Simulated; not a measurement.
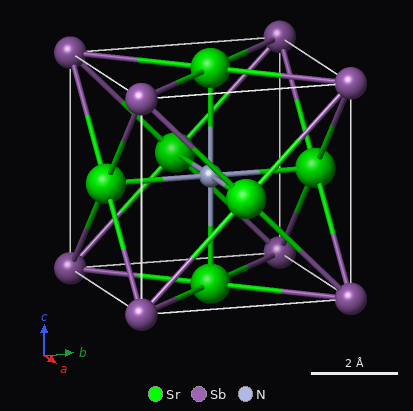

View slightly off an axis, drawn as a ball-and-stick model. Atoms at the boundary of the conventional unit cell (the box) are drawn once for each face, edge or corner they touch.

Sr3SbN, cubic antiperovskite, space group Pm-3m (No. 221), a = 5.186 Å, b = 5.186 Å, c = 5.186 Å, α = 90.00°, β = 90.00°, γ = 90.00°. Origin of the cell: a structure listed in the Materials Project. Earlier steps of the study, as a rule a relaxation of our own, may have changed the cell and positions, so they can lie some per cent off the listed ones. It was run through an electronic-structure code as a DFT input.

This one geometry was computed with an electronic-structure code (DFT, plane waves, PAW) at three levels of theory: HSE06, r2SCAN and PBE. It was relaxed beforehand with r2SCAN.

How does the band gap change with the level of theory?

PBE: a gap of 0.27 eV, direct; r2SCAN: a gap of 0.57 eV, direct; HSE06: a gap of 0.98 eV, direct.

Collect the results in a table.

| level | cutoff (eV) | k-mesh of the run's cell | gap (eV) | pressure (GPa) |
| --- | --- | --- | --- | --- |
| HSE06 | 420 | 4×4×4 | 0.98 | -0.2 |
| r2SCAN | 500 | 6×6×6 | 0.57 | 0.0 |
| PBE | 420 | 6×6×6 | 0.27 | 0.6 |

Gaps are taken on the k-mesh, the band path or extra points of each run.

Wall times with 5 atoms in the input: PBE single point, 1.8 s; r2SCAN single point, 4.7 s; HSE06 single point, 45 s. They ran on 4 threads of Arm Neoverse V1. The times give a sense of scale, and aren't a controlled comparison. The hosts were shared with other jobs. The program was a development build.
